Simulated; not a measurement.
Input

```
crystal:
  lattice:
    - [5.556395, 0.0, 0.0]
    - [0.0, 3.333597, 0.0]
    - [0.0, 0.0, 6.504995]
  atoms:
    - { symbol: Hf, position: [0.748682, 0.75, 0.607871] }
    - { symbol: Hf, position: [0.251318, 0.25, 0.392129] }
    - { symbol: Hf, position: [0.248682, 0.75, 0.892129] }
    - { symbol: Hf, position: [0.751318, 0.25, 0.107871] }
    - { symbol: O, position: [0.639499, 0.25, 0.4234] }
    - { symbol: O, position: [0.360501, 0.75, 0.5766] }
    - { symbol: O, position: [0.139499, 0.25, 0.0766] }
    - { symbol: O, position: [0.860501, 0.75, 0.9234] }
    - { symbol: O, position: [0.520794, 0.25, 0.841453] }
    - { symbol: O, position: [0.479206, 0.75, 0.158547] }
    - { symbol: O, position: [0.020794, 0.25, 0.658547] }
    - { symbol: O, position: [0.979206, 0.75, 0.341453] }
hamiltonian:
  xc: blyp
  pseudopotentials: { kind: paw }
kpoints:
  mp_grid: { grid: [5, 8, 4] }
scf:
  occupations: { method: fermi_dirac, width: 0.05 }
output:
  forces: true
  stress: true
  eigenvalues: true
  write_density: true
  write_potential: true
  elf: true
  volumetric_format: npy
relax:
  f_tol: 0.01
  max_steps: 40
  cell: { stress_tol: 0.05 }
```

Command:

```sh
dft run input.yaml --threads 4 --pin off --max-ram 11264MiB --backend cpu --events-out ev --progress --plain --runs-dir out
```

Below, planes, directions and counts refer to the conventional cell (a = 5.61 Å, b = 3.40 Å, c = 6.63 Å, α = 90.00°, β = 90.00°, γ = 90.00°).

The fields are those of the run's last geometry, not of the input's.

Space group Pnma; a cell that goes back to a database of computed crystals (as listed there, or changed since), not necessarily the ambient phase.

Computed with an electronic-structure code, Kohn-Sham DFT of a periodic cell, BLYP, built-in PAW.

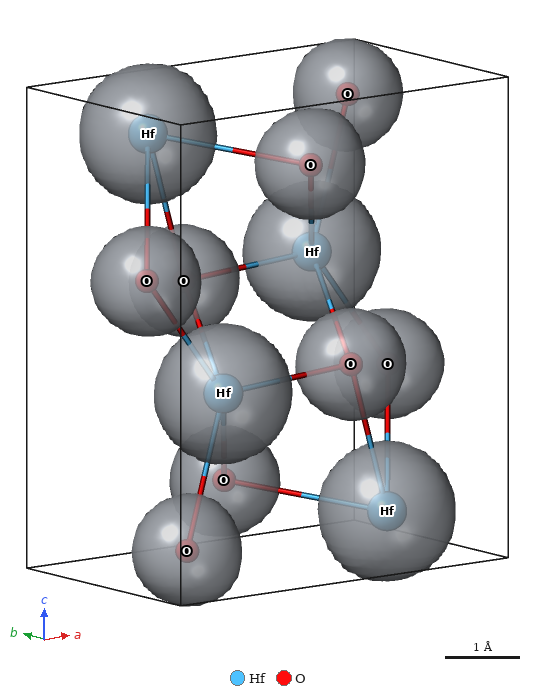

HfO2. Isosurface of the valence electron density at 1 e/Å³ (grey), seen at an oblique angle. Sticks mark near contacts.

Core electrons are frozen (PAW), and the valence fields are smoothed inside the atomic spheres.

Question: Which contacts does the surface bridge?

Answer: At this value the density breaks into separate islands; it holds about 80 % of the electrons treated as valence (semicore included). It bridges none of the near contacts. It is pinched off along the sampled Hf–O (2.15 Å), Hf–O (2.19 Å) and Hf–O (2.28 Å) contacts. On the grid the lowest density along these lines, outside the cores, is 0.64 e/Å³ (Hf–O, 2.15 Å), 0.56 e/Å³ (Hf–O, 2.19 Å) and 0.45 e/Å³ (Hf–O, 2.28 Å).

Question: Does the calculation give a band gap?

Answer: It is gapped, with a Kohn–Sham gap of 3.6 eV on the k-point mesh (the band edges may lie off the mesh, which would make the gap smaller).

A run of the BLYP cell relaxation behind this (12 atoms in its input) took 73 s of wall time on 4 threads of Intel Xeon Platinum 8488C (Sapphire Rapids), with a peak memory of 0.9 GiB. The host was shared, so the time is rough. The program was a development build.
